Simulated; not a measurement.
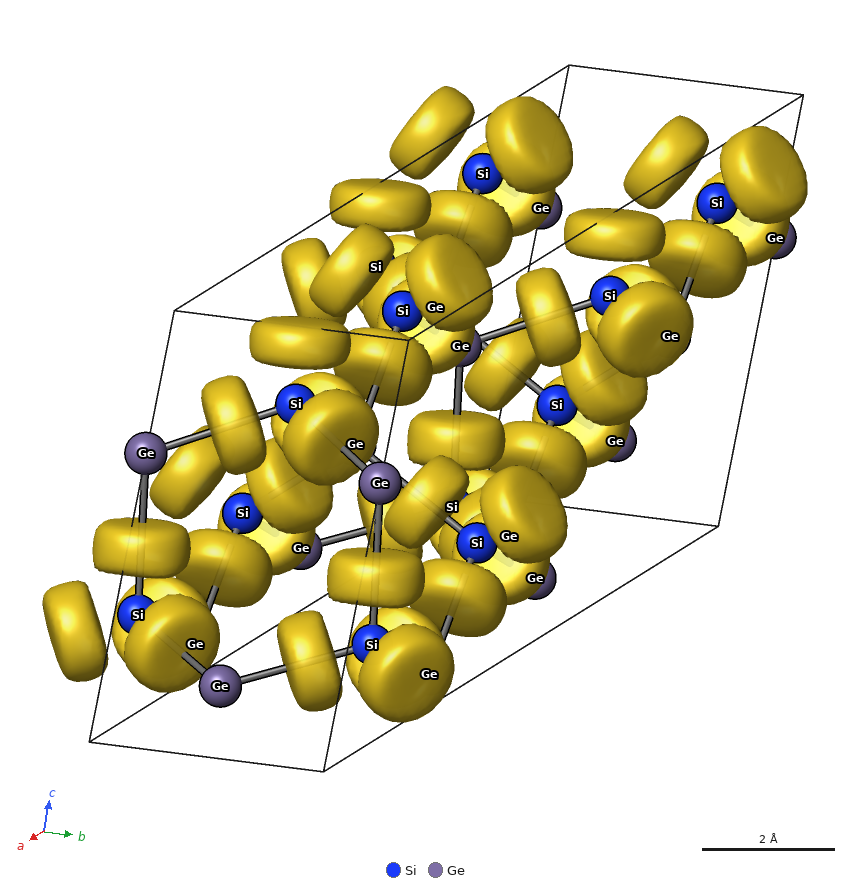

The picture shows: SiGe. Isosurface of the electron localisation function at 0.7 (yellow), seen slightly off an axis. Core shells and regions of very low density are left out. Sticks mark near contacts.

Space group Cm; a cell that goes back to a database of computed crystals (as listed there, or changed since), not necessarily the ambient phase; not relaxed (largest force 1.4 eV/Å).

These are results of DFT PBEsol, scalar-relativistic, plane waves, PAW, not measurements.

Q: Identify the bonds, lone pairs and shells in this picture.

A: The ELF exceeds this value in 32 regions between bonded Ge–Si atoms (shared pairs), counted in one cell of 16 atoms. Regions shared between cells count once.

Values along some short contacts:
Si–Ge (2.30 Å): the ELF peaks at about 0.90 between the atoms; a covalent bond. Si–Ge (2.39 Å): the ELF peaks at about 0.90 between the atoms; localised, covalent bonding.

Q: Does the calculation make it a metal, or give it a gap?

A: It is gapped, with a Kohn–Sham gap of 0.31 eV at the computed k-points (the band edges may lie off the mesh, which would make the gap smaller).

The PBEsol single point behind this (8 atoms in its input) took 2.2 min of wall time on 2 threads of Intel Xeon at 2.7 GHz, with a peak memory of 1.5 GiB. Command: `dft run input.yaml --threads 2 --pin off --max-ram 5120MiB --backend cpu --events-out ev --progress --plain --runs-dir out`. The host was shared, so the time is rough. The program was a development build.
